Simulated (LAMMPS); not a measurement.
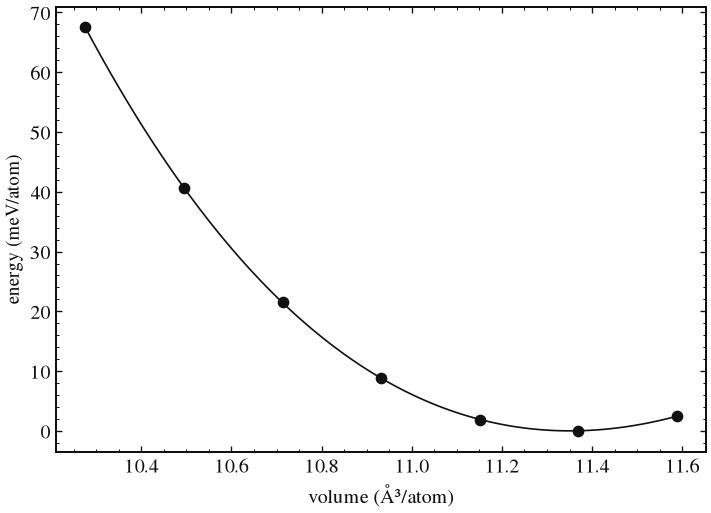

The plot gives the computed energy against volume.

Method: interatomic potential or force field; energies at scaled volumes of the given cell, shape and fractions fixed unless a setting frees them, counted from the fit's minimum, third-order Birch-Murnaghan fit (LAMMPS 22 Jul 2025 update 4).

**For which of these solids was it computed?**
A. Cu, Fm-3m (No. 225)
B. Ge, P6_3/mmc (No. 194)
C. AlNi₃, Pm-3m (No. 221)

C, AlNi₃: energy from −0.09 meV/atom to 67.51 meV/atom, V0 11.35 Å³/atom, B0 167 GPa. The others give: Ge, energy from 0.06 meV/atom to 57.27 meV/atom, V0 23.81 Å³/atom, B0 67.5 GPa; Cu, energy from 0.09 meV/atom to 32.93 meV/atom, V0 12 Å³/atom, B0 143 GPa.

For Ge, limits of the calculation: the atomic fractions, and in a volume scan the shape, are frozen while scaling, which makes layered, chain and framework solids too stiff.

Cost: 3 timed runs behind this needed 0.1 to 0.31 s of wall time each, on one thread of Arm Neoverse N1 or Arm Neoverse V1. Launch command: `lmp -in in.lammps -log none -nocite`. The hosts were shared, so the times are rough.
